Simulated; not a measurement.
System: CaAs₂Pd₂, space group I4/mmm (No. 139).

The given structure:
```xyz
5
Lattice="-2.1549 2.1549 5.1134 2.1549 -2.1549 5.1134 2.1549 2.1549 -5.1134" Properties=species:S:1:pos:R:3 pbc="T T T"
Pd    2.1549    0.0000    2.5567
Pd    0.0000    2.1549    2.5567
As    0.0000    0.0000    6.3432
As    0.0000    0.0000    3.8836
Ca    0.0000    0.0000    0.0000
```

Method: plane-wave DFT, no spin polarisation; energies at scaled volumes of the given cell, shape and fractions fixed, counted from the fit's minimum, third-order Birch-Murnaghan fit. Level: PBE.

- k mesh: 9×9×9
- occupations: Fermi–Dirac
- smearing width: 0.05 eV
- potentials: built-in PAW
- wave cutoff: 420 eV
- density cutoff: 1680 eV

What does the calculation give for the energy and pressure against volume? The volume takes the values 17.86, 18.24, 18.62, 19.00, 19.38, 19.76, 20.14 Å³/atom.

A third-order Birch–Murnaghan fit gives V0 = 19.40 Å³/atom, B0 = 92.3 GPa and B′ = 5.0. The energy is 42.04 meV/atom at volume 17.86 Å³/atom and 7.39 meV/atom at 20.14 Å³/atom; the lowest computed point is at volume 19.38 Å³/atom (0.01 meV/atom), and no other minimum shows. The pressure falls from 9.46 GPa at volume 17.86 Å³/atom to −3.11 GPa at 20.14 Å³/atom, and changes sign near 19.40 Å³/atom.

| volume (Å³/atom) | energy (meV/atom) | pressure (GPa) |
| --- | --- | --- |
| 17.86 | 42.04 | 9.46 |
| 18.24 | 22.94 | 6.70 |
| 18.62 | 10.01 | 4.25 |
| 19.00 | 2.57 | 2.07 |
| 19.38 | 0.01 | 0.13 |
| 19.76 | 1.78 | −1.59 |
| 20.14 | 7.39 | −3.11 |

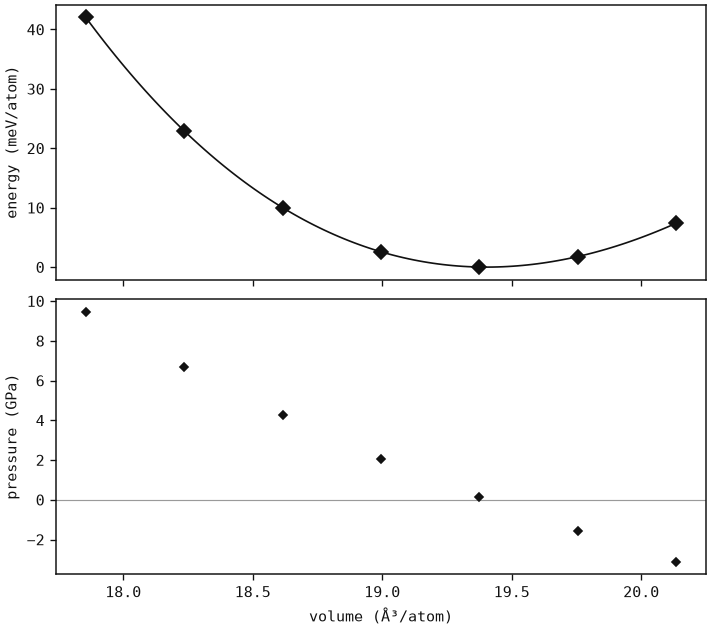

Keep in mind: the atomic fractions, and in a volume scan the shape, are frozen while scaling, which makes layered, chain and framework solids too stiff.

Time and hardware: the PBE equation of state behind this (5 atoms in its input) took 21 s of wall time on 2 threads of AMD EPYC 9B45 (Zen 5). The host was shared, and the program was a development build.
